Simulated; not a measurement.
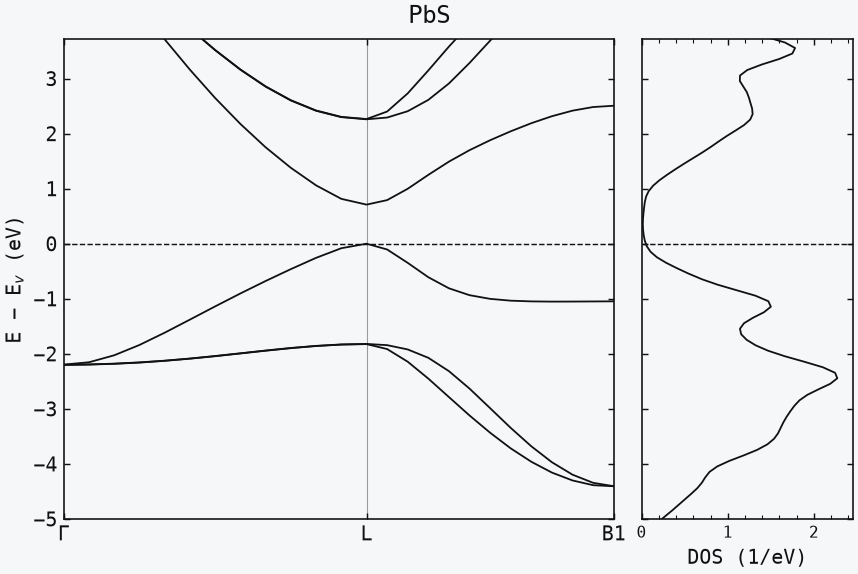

Band structure and density of states of PbS, space group R3m (No. 160), 2 atoms in the primitive cell (a = 4.225 Å, c = 10.356 Å (hexagonal axes)). Level of theory: r2SCAN, all-electron LAPW, no spin polarisation, no spin-orbit coupling, 8×8×8 k mesh. Energies are counted from the top of the valence band. The DOS curve is built from the levels of the k mesh with Gaussians 0.55 eV wide, which also blur the band edges; ripples of that width can come from the mesh.

A semiconductor. The gap along this path is 0.71 eV and direct: both edges lie at L. The top valence level at L is a single band, not degenerate (spin aside). The direct gaps are 0.71 eV at L and 3.55 eV at B1. Within the window shown, the tallest peak of the filled states lies 2.4 eV under the valence-band top, at about 2.3 states per eV and cell.

Spin-orbit coupling is left out, which matters for Pb. The usual form of PbS is rocksalt. In reduced coordinates of the cell that was run, L is (0.5, 0, 0) and B1 is (0.5, 0.25, −0.25).

Cost: the r2SCAN band structure behind this (2 atoms in its input) needed 21 s on one thread of Intel Xeon Platinum 8488C (Sapphire Rapids). Launch command: `dft run input.yaml --threads 1 --pin off --max-ram 3072MiB --backend cpu --events-out ev --progress --plain --runs-dir out`. The host was shared, and the program was a development build.
